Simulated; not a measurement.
## AlRu: 7 runs along one coordinate

System: AlRu (I4/mmm, 4 atoms in the cell).
Method: DFT PBE, scalar-relativistic, plane waves, PAW, no spin polarisation.

The 7 runs differ only in the geometry, by a shift of atoms along one path in a fixed cell. The shift s is measured from run 4: Al1 moves along the Cartesian direction (0.00, −1.00, 0.00), and Al2 with it in fixed proportion. The structure derives from an entry of the Crystallography Open Database.

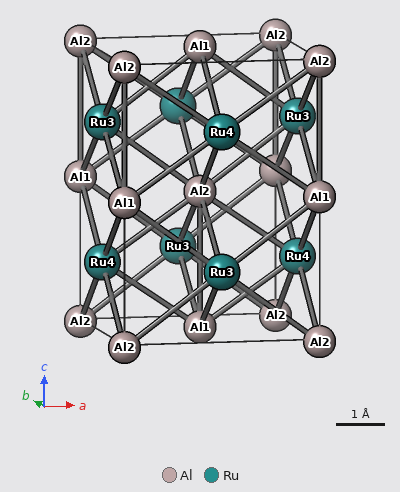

Figure 1. The structure of run 4 (ball-and-stick view of the cell 2 times as large as that of the calculation, set on its symmetry axes, seen slightly off an axis; atoms are numbered from 1 in the order of the input).

### Input of run 4
```yaml
crystal:
  lattice:
    - [-3.0040847246, 0.0, -3.0040847246]
    - [0.0, -3.0040847246, -3.0040847246]
    - [-3.0040847246, -3.0040847246, 0.0]
  atoms:
    - { symbol: Al, position: [0.4916779977, 0.5083220023, 0.5083220023] }
    - { symbol: Al, position: [0.0083220023, -0.0083220023, -0.0083220023] }
    - { symbol: Ru, position: [0.25, 0.25, 0.25] }
    - { symbol: Ru, position: [0.75, 0.75, 0.75] }
basis:
  ecutwfc: 420
kpoints:
  mp_grid: { grid: [18, 18, 18] }
hamiltonian:
  xc: pbe
scf:
  occupations: { method: gaussian, width: 0.15 }
output:
  forces: true
  stress: true
  eigenvalues: true
```

Command:
```bash
dft run input.yaml --threads 2 --pin off --max-ram 5120MiB --backend cpu --events-out ev --progress --plain --runs-dir out
```

Run 6 differs from it as follows:
```diff
-    - { symbol: Al, position: [0.4916779977, 0.5083220023, 0.5083220023] }
-    - { symbol: Al, position: [0.0083220023, -0.0083220023, -0.0083220023] }
+    - { symbol: Al, position: [0.4791949942, 0.5208050058, 0.5208050058] }
+    - { symbol: Al, position: [0.0208050058, -0.0208050058, -0.0208050058] }
```

### Results, with one run withheld

| run | shift s of Al1 (Å) | free energy per atom, from the lowest run given (meV) | pressure (GPa) | force along the path (eV/Å) |
| --- | --- | --- | --- | --- |
| 1 | −0.2500 | 113.43 | 3.64 | 4.877 |
| 2 | −0.1500 | 25.86 | 0.88 | 2.236 |
| 3 | −0.0250 | 0.00 | 0.04 | −0.544 |
| 4 | 0.0000 | 5.12 | 0.21 | −1.095 |
| 5 | 0.0250 | 13.71 | 0.49 | −1.656 |
| 6 | 0.0750 | ? | ? | ? |
| 7 | 0.1250 | 85.25 | 2.76 | −4.152 |

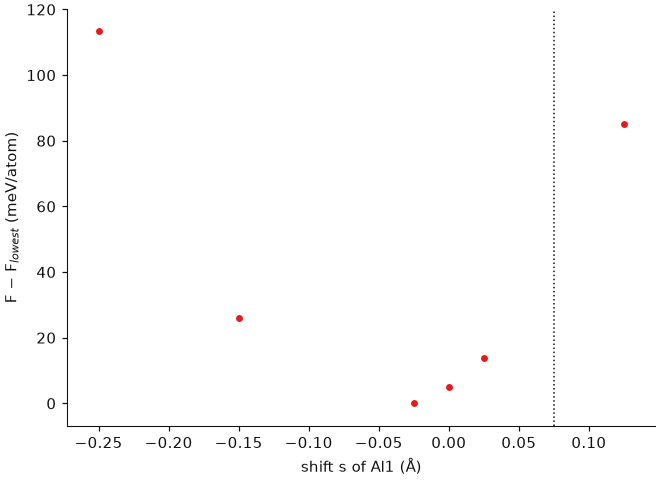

Figure 2. Free energy per atom of the runs given; the dotted line marks run 6.

Fit the runs given and predict run 6.

A cubic polynomial in the coordinate, fitted to the 6 runs given, misses them by at most 0.42 meV per atom. With x = s + 0.0458, it reads F = −2.2868 + 30.046 x + 2867.6 x² − 263.17 x³ (meV per atom). At run 6 it gives 42.72 meV per atom, and the run itself gives 41.71. The slope of the fit gives a force −dF/ds of −2.845 eV/Å along the path (summed over the atoms that move), and the printed forces give −2.840 eV/Å. The fit has its minimum at s = −0.0510 Å.

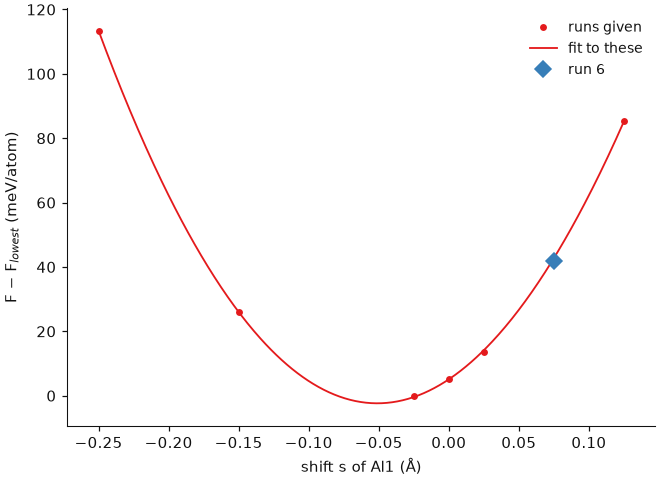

Figure 3. The fit and the withheld run.

### Output, shortened to warnings, some set-up lines, iterations and results (run 6)
```
Basis set: ecut = 420 eV, 1067 PW (Γ), exchange–correlation on 60×60×60 points (8 copies of the dense FFT grid, shifted against one another)
Symmetry: 16 space group operations
k-points: 480 of 5832
Initial density: superposition of atomic densities (neutral atoms: chi_scale 0, normalization atom), corrected by the library's trained network
[...]
SCF iter   1: F=—  HF=-12834.780992 eV  |F-HF|=—  |Δ(HF+E_count)|=         —  Δρ=3.50e-3  dr2=6.74e-3  ethr=1.77e-3  ⟨swp⟩=5.3  Hψ=46236  notcnv=0
SCF iter   2: F=—  HF=-12834.780230 eV  |F-HF|=—  |Δ(HF+E_count)|=   7.62e-4  Δρ=1.66e-3  dr2=1.45e-3  ethr=1.77e-5  ⟨swp⟩=2.1  Hψ=18748  notcnv=0
SCF iter   3: F=—  HF=-12834.779977 eV  |F-HF|=—  |Δ(HF+E_count)|=   2.53e-4  Δρ=2.83e-4  dr2=3.77e-5  ethr=3.82e-6  ⟨swp⟩=2.0  Hψ=15583  notcnv=0
SCF iter   4: F=—  HF=-12834.779916 eV  |F-HF|=—  |Δ(HF+E_count)|=   6.03e-5  Δρ=4.52e-5  dr2=1.20e-6  ethr=9.91e-8  ⟨swp⟩=2.3  Hψ=18981  notcnv=0
SCF iter   5: F=—  HF=-12834.779916 eV  |F-HF|=—  |Δ(HF+E_count)|=   1.74e-7  Δρ=1.37e-5  dr2=1.27e-7  ethr=3.16e-9  ⟨swp⟩=2.2  Hψ=17374  notcnv=0
SCF iter   6: F=-12834.779916 eV  HF=-12834.779916 eV  |F-HF|=3.72e-9  |Δ(HF+E_count)|=   3.08e-8  Δρ=4.09e-6  dr2=7.86e-9  ethr=2.63e-10  ⟨swp⟩=4.6  Hψ=39206  notcnv=0
SCF 1 converged in 6 iterations: F = -12834.779916 eV  dr2 = 7.86e-9
SCF converged after 6 iterations
Free energy (F): -12834.779916 eV
Harris-Foulkes:  -12834.779916 eV  (|F-HF|=3.72e-9)
Internal energy: -12834.742766 eV  (E = F + TS)
E sigma→0 (E₀):  -12834.761341 eV
Entropy (-TS):   -0.037150 eV (-9.288 meV/atom)
Fermi energy:    15.867041 eV
--- Per-component energies (eV) ---
  E_band       = -248.450618
  E_kinetic    = 1085.794012
  E_local      = -3623.654730  (includes V_loc(G=0)·N_el)
  E_nonlocal   = 709.362863
  E_hartree    = 1287.401395
  E_xc         = -464.099695
  E_vxc        = -540.973446  (∫ρ·V_xc dr)
  E_paw        = -7858.459242  (= ΣΔE_a)
  E_vpaw       = -453.776790  (= ΣTr[D̂ρ^β])
  E_aug_tail   = -0.000350  (compensation charges beyond the density's cutoff)
  E_ewald      = -3971.087020
  E_smearing   = -0.037150  (= −TS)
  E_closure    = -0.000000  (closes the sum)
  Σ components = -12834.779916   (vs F -12834.779916, Δ=0.00e0)
--- Forces (eV/Å), atoms counted from 1 ---
  atom   1  Al     0.00000000     1.42021246     0.00000000
  atom   2  Al     0.00000000    -1.42021246     0.00000000
  atom   3  Ru    -0.00000000     0.00000000     0.00000000
  atom   4  Ru    -0.00000000     0.00000000     0.00000000
  max |Σ_I F_I| component: 1.55e-28 eV/Å
--- Stress (GPa, compression-positive) ---
        1.236208       0.000000      -0.000000
        0.000000       1.685528       0.000000
        0.000000       0.000000       1.236208
  P = ⅓ Tr σ = 1.3860 GPa (13.860 kbar)
```

Time and hardware: 7 timed runs behind this (PBE single point; inputs of 4 atoms) needed 24 to 28 s of wall time each (median 27 s), on 2 threads of Intel Xeon at 2.5 GHz (Skylake/Cascade Lake). The hosts were shared, and the program was a development build.
